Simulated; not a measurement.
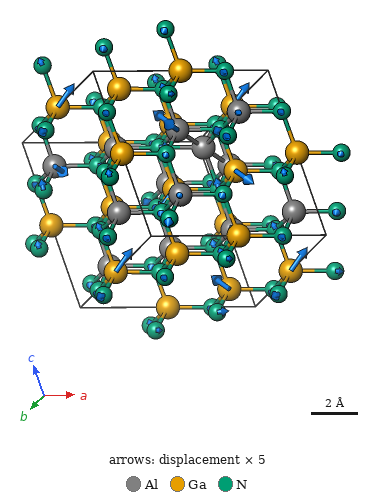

A relaxation of a defect cell of composition Al9Ga8N16. The starting structure is drawn; blue arrows show the displacements, 5 times their true length.

Style: ball-and-stick. Shown: the cell of the calculation (origin shifted), from a free direction.

Case: Al interstitial, charge +0, atoms relaxed at the host's cell.

Computed with an electronic-structure code, DFT PBE, scalar-relativistic, plane waves, PAW.

The input:
```yaml
crystal:
  lattice:
    - [6.3365469518, 0.0, -4.4631407588]
    - [-6.3365469518, 0.0, -4.4631407588]
    - [0.0, 6.3365469518, 4.4631407588]
  atoms:
    - { symbol: Al, position: [0.25, 0.5, 0.25] }
    - { symbol: Al, position: [0.0, 0.25, 0.75] }
    - { symbol: Al, position: [0.5, 0.25, 0.25], spin: 0.091 }
    - { symbol: Al, position: [0.0, 0.75, 0.25], spin: 0.091 }
    - { symbol: Al, position: [0.75, 0.5, 0.75] }
    - { symbol: Al, position: [0.25, 0.0, 0.75] }
    - { symbol: Al, position: [0.75, 0.0, 0.25] }
    - { symbol: Al, position: [0.5, 0.75, 0.75] }
    - { symbol: Ga, position: [0.0, 0.0, 0.0], spin: 0.091 }
    - { symbol: Ga, position: [0.75, 0.75, 0.5] }
    - { symbol: Ga, position: [0.25, 0.75, 0.0], spin: 0.091 }
    - { symbol: Ga, position: [0.75, 0.25, 0.0] }
    - { symbol: Ga, position: [0.5, 0.0, 0.5], spin: 0.091 }
    - { symbol: Ga, position: [0.0, 0.5, 0.5] }
    - { symbol: Ga, position: [0.5, 0.5, 0.0] }
    - { symbol: Ga, position: [0.25, 0.25, 0.5], spin: 0.091 }
    - { symbol: "N", position: [0.0058625419, 0.2558625419, 0.0] }
    - { symbol: "N", position: [0.7558625419, 0.0058625419, 0.5] }
    - { symbol: "N", position: [0.2558625419, 0.0058625419, 0.0], spin: 0.091 }
    - { symbol: "N", position: [0.7558625419, 0.5058625419, 0.0] }
    - { symbol: "N", position: [0.5058625419, 0.2558625419, 0.5], spin: 0.091 }
    - { symbol: "N", position: [0.0058625419, 0.7558625419, 0.5] }
    - { symbol: "N", position: [0.5058625419, 0.7558625419, 0.0] }
    - { symbol: "N", position: [0.2558625419, 0.5058625419, 0.5] }
    - { symbol: "N", position: [0.2441374581, 0.7441374581, 0.25], spin: 0.091 }
    - { symbol: "N", position: [0.9941374581, 0.4941374581, 0.75] }
    - { symbol: "N", position: [0.4941374581, 0.4941374581, 0.25] }
    - { symbol: "N", position: [0.9941374581, 0.9941374581, 0.25], spin: 0.091 }
    - { symbol: "N", position: [0.7441374581, 0.7441374581, 0.75] }
    - { symbol: "N", position: [0.2441374581, 0.2441374581, 0.75] }
    - { symbol: "N", position: [0.7441374581, 0.2441374581, 0.25] }
    - { symbol: "N", position: [0.4941374581, 0.9941374581, 0.75] }
    - { symbol: Al, position: [0.25, 0.0, 0.25], spin: 0.091 }
  host:
    lattice:
      - [3.1682734759, 0.0, 0.0]
      - [0.0, 3.1682734759, 0.0]
      - [0.0, 0.0, 4.4631407588]
    atoms:
      - { symbol: Al, position: [0.5, 0.5, 0.5] }
      - { symbol: Ga, position: [0.0, 0.0, 0.0] }
      - { symbol: "N", position: [0.5, 0.0, 0.7382749162] }
      - { symbol: "N", position: [0.0, 0.5, 0.2617250838] }
basis:
  ecutwfc: 420
  xc_grid: 2
kpoints:
  mp_grid: { grid: [2, 2, 2], shift: [0.5, 0.5, 0.5] }
hamiltonian:
  xc: pbe
scf:
  occupations: { method: gaussian, width: 0.01 }
output:
  forces: true
  stress: false
  eigenvalues: true
  populations: true
  charged_corrections:
    defect_position: [0.25, 0.0, 0.25]
    epsilon: [[9.6244, 0.0, 0.0], [0.0, 9.6244, 0.0], [0.0, 0.0, 9.6691]]
  write_density: true
  write_potential: true
  elf: true
  volumetric_format: npy
magnetization:
  spin_polarized: true
relax:
  adjacent_minimum: "off"
  f_tol: 0.025
  max_steps: 45
```

Launched with:
```bash
dft run input.yaml --threads 4 --pin off --max-ram 10240MiB --backend cpu --events-out ev --progress --plain --runs-dir out
```

> What did the optimiser do to the structure, and how much energy did it gain?

The energy falls by 3.659 eV per cell of the calculation in 5 accepted moves (6 points after the start). The largest force component goes from 5.1 to 0.025 eV/Å. 1 step only repeated the SCF at the same geometry. The largest moves, 0.26 Å, are those of Ga9, Ga11, Ga13 and Ga16. Ga9 goes along [−1 0 −1]. Largest moves by element: Ga 0.26 Å, Al 0.24 Å, N 0.11 Å. The cell stays as it was. Near-neighbour distances that change, for instance: Ga11–Al33 2.240 → 2.502 Å, Al3–Al33 2.232 → 2.467 Å, Ga11–N19 1.968 → 2.118 Å, N19–Al33 1.968 → 1.863 Å. Among the angles between lasting bonds that change: N19–Ga9–N28 110.6° → 93.3°, N19–Al3–N21 112.3° → 95.8°, N17–Ga9–N29 110.6° → 124.1°. The program noted that the starting moments weren't kept.

Limits of the set-up: the k-point mesh may be coarse for a cell with partly filled bands; the periodic images lie only 7.8 Å apart, so the values are limited by the cell's size.

Time and hardware: a run of the PBE relaxation behind this (33 atoms in its input) took 2.1 min on 4 threads of Arm Neoverse V1, with a peak memory of 1.3 GiB. The machine was shared, and the program was a development build.
